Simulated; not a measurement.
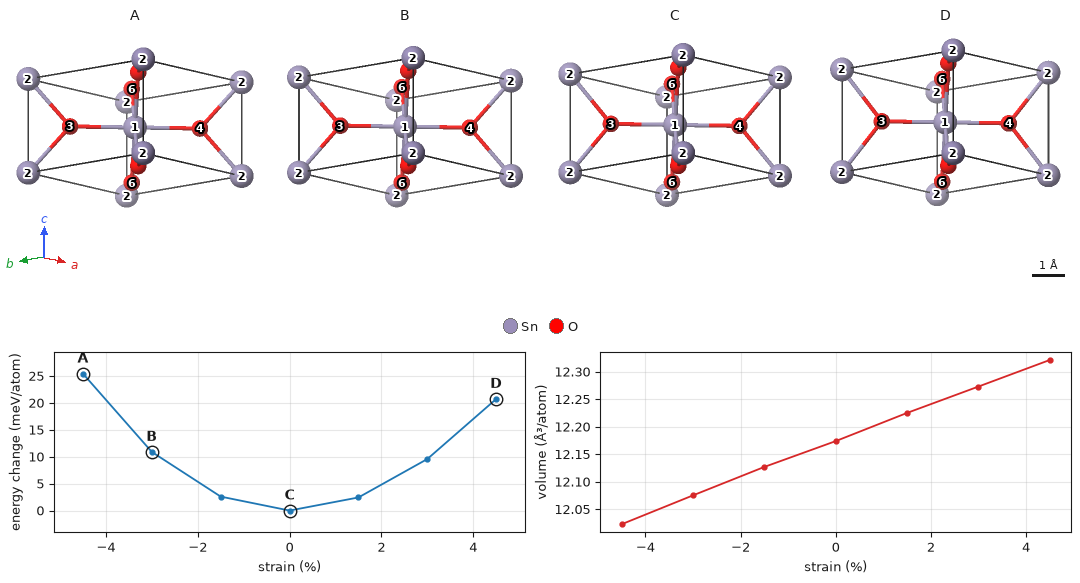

Members of a series of calculations on crystalline SnO₂ (set up in P4_2/mnm), marked on the first curve. A ball-and-stick model of the cell of the calculation, seen from a free direction.

Computed with an electronic-structure code, DFT PBEsol, scalar-relativistic, plane waves, PAW. (plane-wave cutoff 420 eV; k-point mesh 6 × 6 × 8; occupations gaussian; smearing width 0.02 eV; no spin polarisation)

Question: Describe the series.

Answer: Uniaxial strain along c; a, b and atoms relaxed. A (strain −4.5 %): energy change 25.4 meV/atom, volume 12.02 Å³ per atom. B (strain −3.0 %): energy change 10.9 meV/atom, volume 12.08 Å³ per atom. C (strain 0.0 %): energy change 0.0 meV/atom, volume 12.17 Å³ per atom. D (strain 4.5 %): energy change 20.7 meV/atom, volume 12.32 Å³ per atom. The rest compares A with D. The volume changes by +2.5 %, with a = b 4.849 → 4.693 Å (−3.2 %), c 3.068 → 3.357 Å (+9.4 %). Some distances before and after: O–Sn 2.037 → 2.109 Å, O–Sn 2.088 → 2.042 Å.

Wall time of the runs with 6 atoms in the input, where recorded: PBEsol single point, 11 s; PBEsol cell relaxation (6 runs), 74 to 88 s each. They ran on one thread of Arm Neoverse N1. The times give a sense of scale, and aren't a controlled comparison. The hosts were shared, so the times are rough. The program was a development build.
